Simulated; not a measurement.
```xyz
8
Lattice="2.0816 3.6054 0.0000 0.0000 0.0000 6.7662 6.2448 -3.6054 0.0000" Properties=species:S:1:pos:R:3 pbc="T T T"
Cd    6.2447   -1.2018    6.7595
Cd    2.0816   -1.2018    6.7595
Cd    2.0816    1.2018    3.3764
Cd    4.1632   -2.4036    3.3764
S     6.2447   -1.2018    2.5440
S     2.0816   -1.2018    2.5440
S     2.0816    1.2018    5.9271
S     4.1632   -2.4036    5.9271
```

Space group P6₃mc; a cell that goes back to a database of computed crystals (as listed there, or changed since), not necessarily the ambient phase.

Method: DFT r2SCAN, scalar-relativistic, plane waves, PAW.

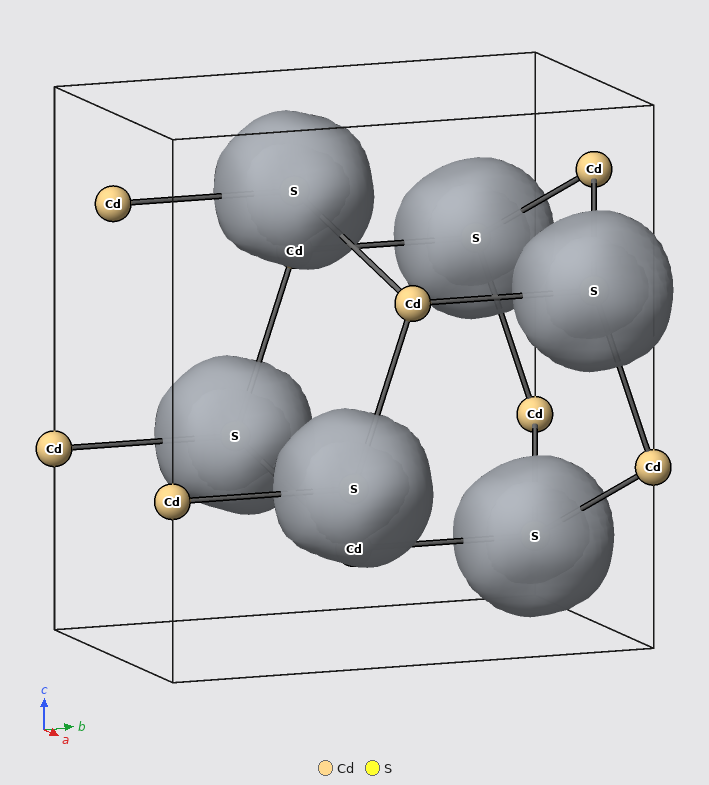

CdS. Isosurface of the ELF at 0.8 (grey), seen slightly off an axis. Core shells and regions of very low density are left out. Sticks mark near contacts.

Q: What do the ELF domains correspond to?

A: At this value the surface marks out four regions wrapped around S (the valence shell of each), counted in one cell of 8 atoms. Any copies at cell faces, edges or corners count once.

Values along some short contacts:
Cd–S (2.54 Å): the ELF peaks at about 0.90 in the valence shell of S, 0.8 Å from its nucleus, and is about 0.35 at the midpoint.

Q: Does the calculation make it a metal, or give it a gap?

A: It is gapped, with a Kohn–Sham gap of 1.6 eV on the k-point mesh (the band edges may lie off the mesh, which would make the gap smaller).

Cost: the r2SCAN cell relaxation behind this (8 atoms in its input) took 94 s of wall time on one thread of Intel Xeon 6975P-C (Granite Rapids), with a peak memory of 1.1 GiB. Command: `dft run input.yaml --threads 1 --pin off --max-ram 2560MiB --backend cpu --events-out ev --progress --plain --runs-dir out`. The host was shared, so the time is rough. The program was a development build.
